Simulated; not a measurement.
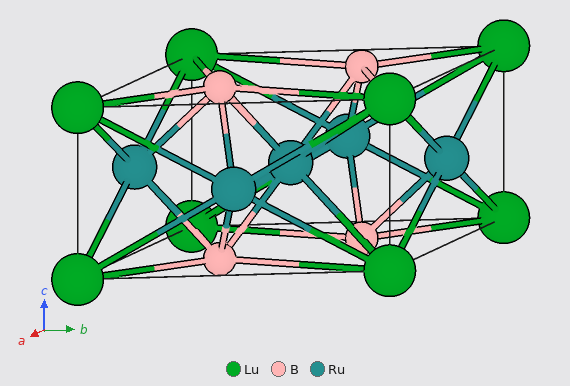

Crystal structure, ball-and-stick style, seen slightly off an axis. Thin lines show the conventional unit cell, with boundary atoms drawn in all their periodic places.

Treated as bonds: B–Lu up to 3.52 Å, B–Ru up to 2.75 Å, Lu–Ru up to 3.48 Å (cut-off distances).

### Which compound is drawn?

LuB2Ru3. The cell holds 1 Lu, 2 B, 3 Ru, counting shared atoms by their share.

### To which lattice type does it belong?

Primitive hexagonal.

### Space group?

P6/mmm (No. 191), with Lu on 1a, B on 2c and Ru on 3g.

### Identify the structure type.

CeCo₃B₂ type.

### Describe the bonded network.

The bonds build a three-dimensional framework.

The structure was taken from a structure as deposited in the Crystallography Open Database. It was relaxed at fixed volume with DFT r2SCAN, scalar-relativistic, plane waves, PAW.

Cost: the r2SCAN fixed-volume relaxation behind this (6 atoms in its input) needed 24 s (wall time) on 4 threads of Intel Xeon Platinum 8259CL (Skylake/Cascade Lake), with a peak memory of 0.76 GiB. The host was shared with other jobs. The program was a development build.
